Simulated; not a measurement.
Input of the run:

```yaml
crystal:
  lattice:
    - [2.8843249483, 0.0, 0.0]
    - [-1.4421624742, 2.497898678, 0.0]
    - [0.0, 0.0, 9.33675446]
  atoms:
    - { symbol: Al, position: [0.0, 0.0, 0.85000767] }
    - { symbol: Al, position: [0.0, 0.0, 0.14999233] }
    - { symbol: O, position: [0.3333333333, 0.6666666667, 0.77768308] }
    - { symbol: O, position: [0.6666666667, 0.3333333333, 0.0] }
    - { symbol: O, position: [0.3333333333, 0.6666666667, 0.22231692] }
kpoints:
  mp_grid: { grid: [11, 11, 3] }
  band_path:
    path:
      - [0.0, 0.0, 0.0]
      - [0.5, 0.0, 0.0]
      - [0.3333333333, 0.3333333333, 0.0]
      - [0.0, 0.0, 0.0]
      - [0.0, 0.0, 0.5]
      - [0.5, 0.0, 0.5]
      - [0.3333333333, 0.3333333333, 0.5]
      - [0.0, 0.0, 0.5]
    npoints: 12
scf:
  occupations: { method: fermi_dirac, width: 0.05 }
hamiltonian:
  xc: r2scan
  pseudopotentials: { kind: all_electron, lapw: { basis_error: 0.002 } }
output:
  forces: true
  stress: true
  eigenvalues: true
```

System: Al2O3, space group P-6m2 (No. 187), 5 atoms in the cell.

Computed with an electronic-structure code: r2SCAN, all-electron LAPW, no spin polarisation, no spin-orbit coupling, 11×11×3 k mesh, Fermi-Dirac smearing of 0.05 eV.

What will the band structure and density of states look like? The path is Γ–M–K–Γ–A–L–H–A.

An insulator. The gap along this path is 5.65 eV and indirect, from the valence-band top between K and Γ to the conduction-band bottom at Γ; the smallest direct gap is 5.88 eV, at Γ. At H the top valence band lies only 0.05 eV lower. The direct gaps are 5.88 eV at Γ and 6.06 eV at A.

LDA, GGA and most meta-GGA functionals understate gaps. The cell is at −4 GPa in this functional. The usual form of Al2O3 is corundum.

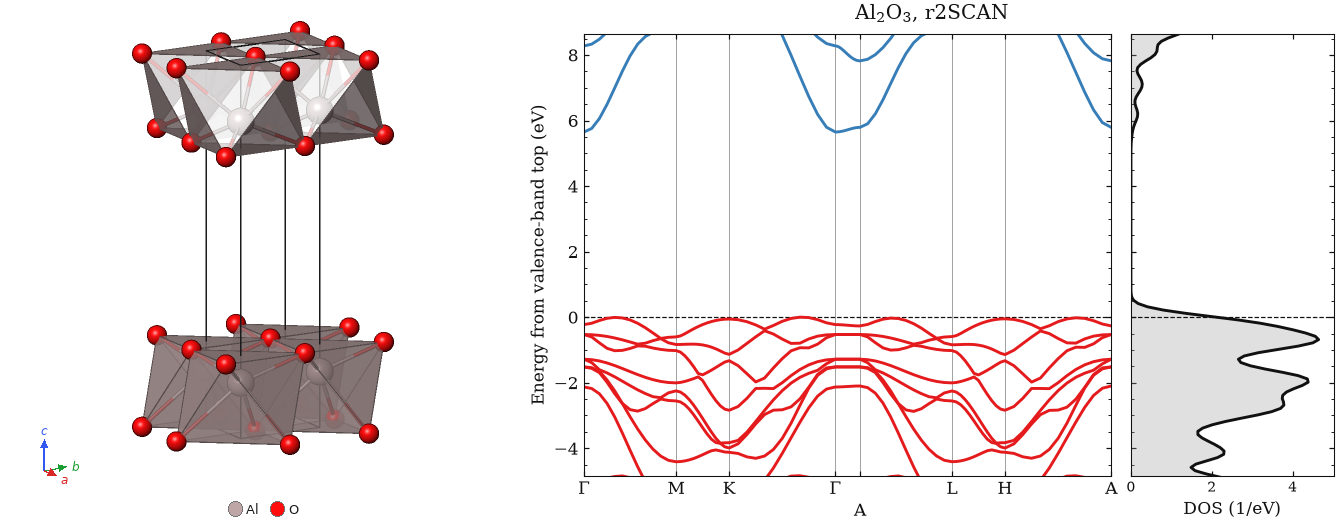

Band structure and density of states, beside the structure. Energies are counted from the top of the valence band. The path runs straight from each named point to the next. The DOS curve is built from the levels of the k mesh with Gaussians 0.55 eV wide, which also blur the band edges; ripples of that width can come from the mesh.

The r2SCAN band structure behind this (5 atoms in its input) needed 33 s on 4 threads of Intel Xeon at 2.5 GHz (Skylake/Cascade Lake), with a peak memory of 0.55 GiB. Launch command: `dft run input.yaml --threads 4 --pin off --max-ram 12288MiB --backend cpu --events-out ev --progress --plain --runs-dir out`. The host was shared with other jobs. The program was a development build.
